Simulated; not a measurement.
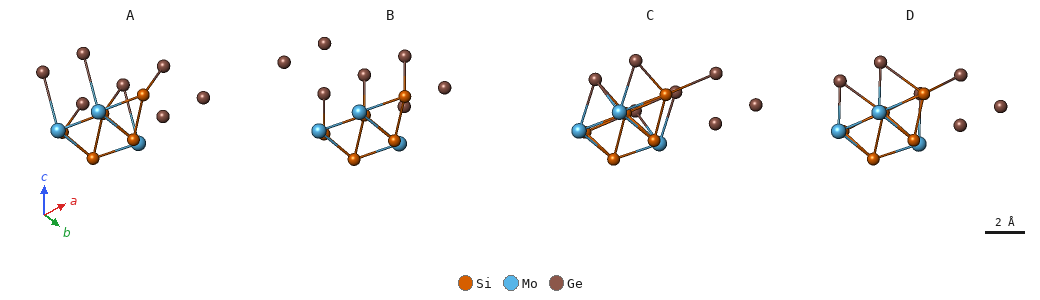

4 geometries from one constrained relaxation of a slab of composition Si6GeMo3 (cut from the I4/mmm phase), in shuffled order. A ball-and-stick model of the atoms within 5.0 Å of the atom that moves most (axes of the 3 × 2 repeat of the cell, outlined in the plane, without the vacuum), seen from a free direction.

Case: Ge put at a top Si site. The slab is the (1 0 1) face of Si2Mo with Ge on it. 4 atoms are held fixed.

Level of theory: DFT PBEsol, scalar-relativistic, plane waves, PAW. Set-up: plane-wave cutoff 420 eV; k-point mesh 10 × 7 × 1; occupations gaussian; smearing width 0.1 eV; no spin polarisation; dipole correction; atoms relaxed in a fixed cell; force threshold 0.03 eV/Å; at most 70 steps.

### Order the frames from highest to lowest energy.

B, A, D, C. They are steps 0, 8, 14, 23, at +1.140 eV per cell of the calculation, +0.783 eV per cell of the calculation, +0.320 eV per cell of the calculation relative to the last. The energy falls by 1.140 eV per cell of the calculation in 22 accepted moves (23 points after the start). The largest force component goes from 0.43 to 0.021 eV/Å. 1 step only repeated the SCF at the same geometry. The Ge atom moves most: 2.84 Å at 72° to the normal (−c side). Largest moves by element: Ge 2.84 Å, Si 0.15 Å, Mo 0.01 Å. The cell stays as it was. Near-neighbour distances that change, for instance: Ge–Si 5.076 → 2.498 Å, Ge–Mo 5.154 → 2.847 Å, Ge–Mo 4.050 → 2.849 Å, Ge–Si 2.320 → 2.951 Å. New bonds form, among them: Ge–Mo (5.15 → 2.85 Å), Ge–Si (5.08 → 2.50 Å). Among the angles between lasting bonds that change: Si–Si–Mo 109.7° → 104.2°, Mo–Si–Mo 77.6° → 74.3°, Si–Si–Mo 62.5° → 59.7°.

Limits of the set-up: the periodic images lie only 3.2 Å apart, so the values are limited by the cell's size.

Run time: the PBEsol relaxation behind this (10 atoms in its input) took 17 min on 2 threads of Arm Neoverse V1, with a peak memory of 0.88 GiB. Command: `dft run input.yaml --threads 2 --pin off --max-ram 5120MiB --backend cpu --events-out ev --progress --plain --runs-dir out`. The host was shared with other jobs. The program was a development build.
